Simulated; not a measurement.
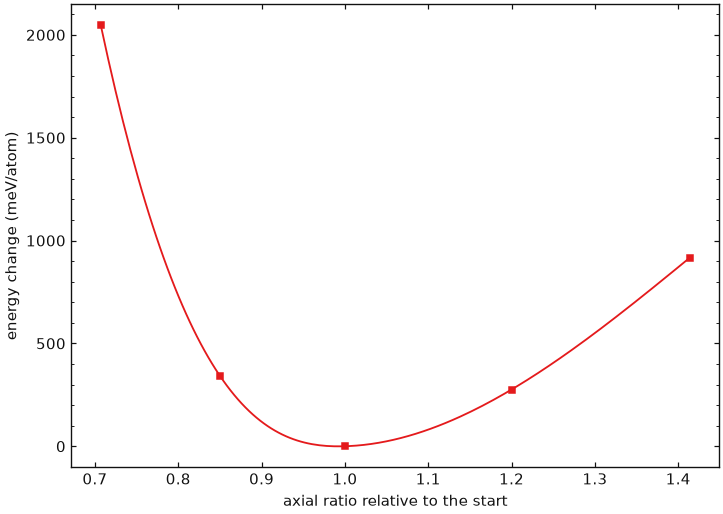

The picture above shows the energy change against relative axial ratio.

Method: deformation of a crystal at fixed volume, lengths along the axis scaled against those across it, fractional coordinates fixed, by plane-wave density functional theory with PAW datasets, free energies less that of the undisturbed cell, pressure positive in compression; scalar-relativistic. Level: r2SCAN, no spin polarisation.

### For which of these solids was it computed?
A. ZrS, Fm-3m (No. 225), 17.8 Å³/atom, path tetragonal
B. Al₃Cu₂, P-3m1 (No. 164), 14.5 Å³/atom, path axial
C. Ag, Im-3m (No. 229), 17.5 Å³/atom, path tetragonal
D. WS₂, R3m (No. 160), 17.7 Å³/atom, path axial

A, ZrS: energy change from 0 meV/atom to 2047 meV/atom. The others give: Ag, energy change from −32 meV/atom to 134 meV/atom; Al₃Cu₂, energy change from 0 meV/atom to 193 meV/atom; WS₂, energy change from 0 meV/atom to 575 meV/atom.

For Al₃Cu₂, limits of the calculation: the atomic fractions, and in a volume scan the shape, are frozen while scaling, which makes layered, chain and framework solids too stiff.

For WS₂, limits of the calculation: gap closes along the scan on a mesh chosen for the insulator; reference crystal is not relaxed; the atomic fractions, and in a volume scan the shape, are frozen while scaling, which makes layered, chain and framework solids too stiff.

Time and hardware: 26 of the runs behind this (r2SCAN single point) took 49 s to 3 min of wall time each (median 1.7 min), on one thread of Intel Xeon at 2.5 GHz (Skylake/Cascade Lake). Launch command: `dft run input.yaml --threads 1 --pin off --max-ram 2560MiB --backend cpu --events-out ev --progress --plain --runs-dir out`. The hosts were shared with other jobs. The program was a development build.
